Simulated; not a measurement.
LiZr$_{6}$Si$_{6}$O$_{24}$ (cell with a defect)

```
Zr Si O Li
1.0
     0.00000    6.67752    0.00000
    -6.67752    0.00000    0.00000
     3.33876   -3.33876    9.03522
Zr Si O Li
6 6 24 1
Direct
  0.34194 0.33034 0.66451
  0.00696 0.00905 0.00715
  0.67324 0.66688 0.33569
  0.59306 0.08449 0.17203
  0.25424 0.75136 0.49937
  0.90986 0.40318 0.83519
  0.50539 0.49772 0.00408
  0.17496 0.16978 0.33581
  0.83654 0.82941 0.66728
  0.09030 0.58918 0.16841
  0.76064 0.25058 0.50274
  0.43644 0.93133 0.83572
  0.26007 0.44246 0.88443
  0.93094 0.10997 0.21760
  0.59372 0.76862 0.54839
  0.02892 0.34429 0.05062
  0.69814 0.00667 0.38271
  0.36312 0.68116 0.72307
  0.03187 0.71016 0.04736
  0.69963 0.37470 0.38305
  0.36982 0.04371 0.71199
  0.29800 0.11037 0.21559
  0.96370 0.77407 0.54965
  0.62524 0.43689 0.88259
  0.56455 0.74325 0.12056
  0.23472 0.41308 0.45627
  0.89648 0.07107 0.78855
  0.33377 0.64645 0.28868
  0.00274 0.31077 0.62358
  0.67319 0.98677 0.95859
  0.96594 0.64764 0.28818
  0.63377 0.30817 0.62076
  0.30103 0.97454 0.95002
  0.23396 0.04370 0.45387
  0.90335 0.70394 0.78687
  0.56484 0.37580 0.12402
  0.19222 0.68539 0.84101
```

Spin-polarised.

Theory: DFT PBE, scalar-relativistic, plane waves, PAW.

The density is the valence pseudo-density of a PAW calculation; it isn't the true density close to the nuclei.

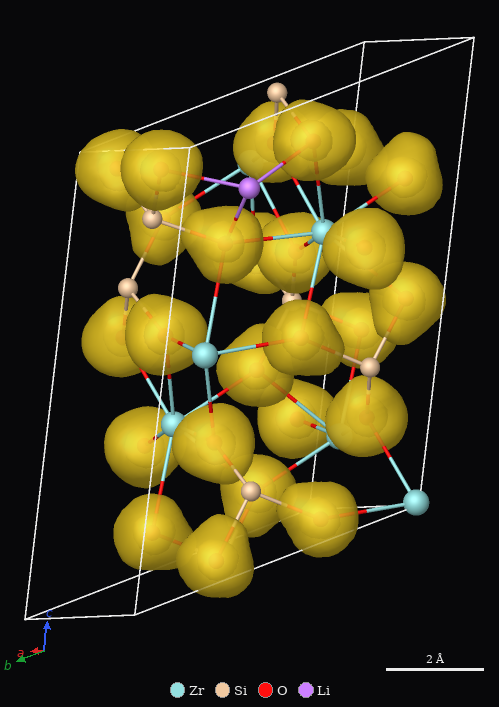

Figure 1. Isosurface of the electron localisation function at 0.75 (yellow), seen at an oblique angle. Only the valence region is drawn (cores and ρ < 0.01 e/Å³ removed). Sticks mark near contacts.

What do the ELF domains correspond to?

The surface consists of 24 regions on O in which the atom's valence shell and bonds are merged, counted in one cell of 37 atoms. Any copies at cell faces, edges or corners count once. Along the contacts the grid gives the following. Si–O (1.61 Å): the ELF peaks at about 0.85 between the atoms. Li–O (1.84 Å): the ELF peaks at about 0.85 in the valence shell of O, 0.7 Å from its nucleus, and is about 0.55 at the midpoint.

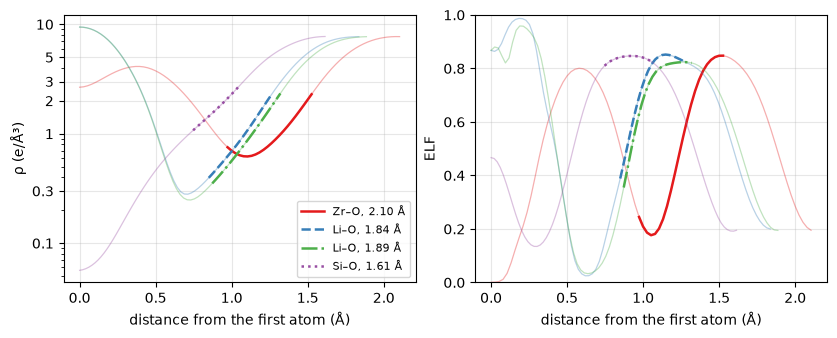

Figure 2. Valence electron density and ELF along straight lines between neighbouring atoms. Thin, pale parts lie inside the atomic spheres.

Compare the contacts.

Zr–O (2.10 Å): ρ at the midpoint is about 0.64 e/Å³; the ELF peaks at about 0.85 in the valence shell of O, 0.6 Å from its nucleus, and drops to about 0.20 between the two atoms: no localised pair shows between them.
Li–O (1.84 Å): ρ at the midpoint is about 0.51 e/Å³; the ELF peaks at about 0.85 in the valence shell of O, 0.7 Å from its nucleus, and is about 0.55 at the midpoint.
Li–O (1.89 Å): ρ at the midpoint is about 0.45 e/Å³; the ELF peaks at about 0.80 in the valence shell of O, 0.6 Å from its nucleus, and is about 0.55 at the midpoint.
Si–O (1.61 Å): the density is about 1.3 e/Å³ at the midpoint; the ELF peaks at about 0.85 between the atoms.

Metal or insulator at this level of theory?

It has no gap at the Fermi level in this calculation.

Time and hardware: the PBE relaxation behind this (37 atoms in its input) took 5.4 min of wall time on 8 threads of Arm Neoverse V1, with a peak memory of 2.8 GiB. Launch command: `dft run input.yaml --threads 8 --pin off --max-ram 16384MiB --backend cpu --events-out ev --progress --plain --runs-dir out`. The host was shared, so the time is rough. The program was a development build.
